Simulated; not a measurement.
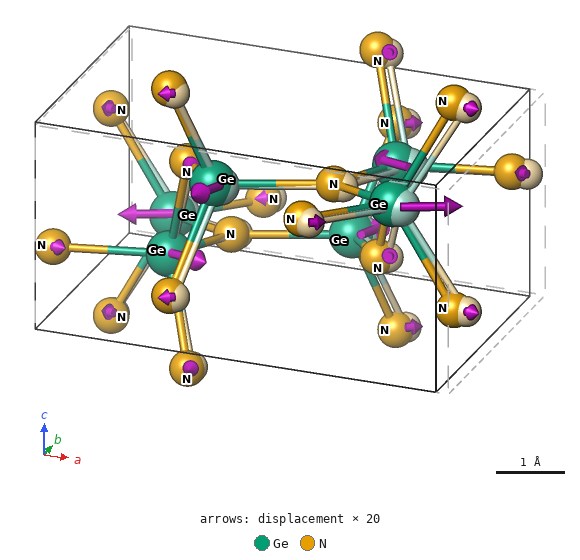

A crystal of Ge3N4 (built on the database structure type) at its r2SCAN-relaxed geometry, drawn pale, and a changed version of it, drawn solid. The purple arrows show how the atoms are displaced (without the part that the change of the cell carries along), magnified 20 times. The picture is a ball-and-stick view of the cell of the calculation, seen slightly off an axis.

Level of theory: DFT, PBE, plane waves, PAW. Settings: plane-wave cutoff 420 eV; k-point mesh 6 × 6 × 8; occupations fermi dirac; smearing width 0.02 eV; no spin polarisation.

Question: Describe the change and its computed effect.

Answer: The cell is strained by +1.6 % along c and −3.0 % across it (volume −4.4 %). The atoms and the free axis were relaxed with r2SCAN under that strain, and this is a single point on that geometry. Some distances before and after: Ge–N 1.837 → 1.796 to 1.824 Å. The space group stays P6_3/m (No. 176). Energy change: +48.7 meV per atom. Pressure: 6.4 GPa before, 15.7 GPa after. The principal stresses (compression positive) are 7.5 GPa along c and 19.8 GPa across it. The largest forces, 0.12 eV/Å, act on 6 Ge atoms of the calculation's cell. The forces point along the displacements, not back (cosine 0.94).

Run times: of two timed runs behind this (PBE single point; inputs of 14 atoms), the shorter needed 17 s of wall time and the longer 18 s, on one NVIDIA H100 GPU, with 2 threads of AMD EPYC 7R13 (Zen 3). The hosts were shared, and the program was a development build.
